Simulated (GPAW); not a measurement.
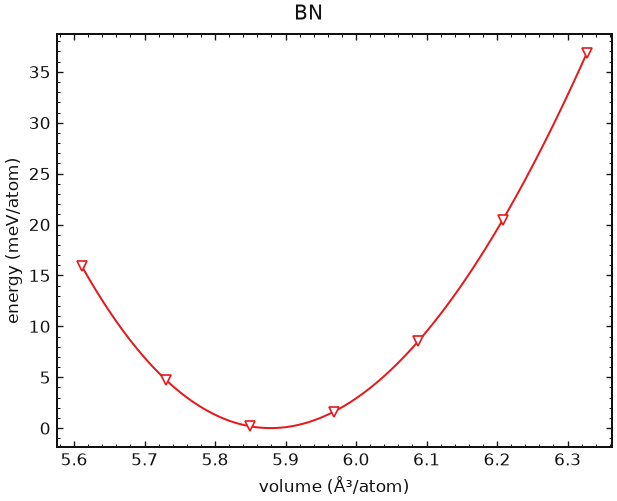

The figure shows the energy against volume for BN, space group P6_3mc (No. 186).

Structure:
```yaml
crystal:
  lattice:
    - [2.55394, 0.00000, 0.00000]
    - [-1.27697, 2.21178, 0.00000]
    - [0.00000, 0.00000, 4.22685]
  atoms:
    - { symbol: N, position: [0.33333, 0.66667, 0.12528] }
    - { symbol: N, position: [0.66667, 0.33333, 0.62528] }
    - { symbol: B, position: [0.33333, 0.66667, 0.49972] }
    - { symbol: B, position: [0.66667, 0.33333, 0.99972] }
```

Method: PAW DFT in plane waves, on a grid or in atomic orbitals, no spin polarisation; energies at scaled volumes of the given cell, shape and fractions fixed, counted from the fit's minimum, third-order Birch-Murnaghan fit (GPAW 26.7.0). Level: PBEsol.

- k mesh: 12×12×6
- occupations: Fermi–Dirac
- smearing width: 0.05 eV
- potentials: PAW data sets made by gpaw setup for the functional
- wave cutoff: 800 eV
- program settings: basis pw

From this curve and the settings, what does the calculation give for the pressure at the same points?

The pressure falls from 18.16 GPa at volume 5.6110 Å³/atom to −26.13 GPa at 6.3273 Å³/atom, and changes sign near 5.86 Å³/atom.

```csv
volume (Å³/atom),pressure (GPa)
5.6110,18.16
5.7303,8.92
5.8497,0.52
5.9691,-7.12
6.0885,-14.06
6.2079,-20.38
6.3273,-26.13
```

Keep in mind: the atomic fractions, and in a volume scan the shape, are frozen while scaling, which makes layered, chain and framework solids too stiff.

Run time: the PBEsol equation of state behind this (4 atoms in its input) took 5 min of wall time on one thread of Intel Xeon Platinum 8259CL (Skylake/Cascade Lake). The host was shared with other jobs, which can slow a run.
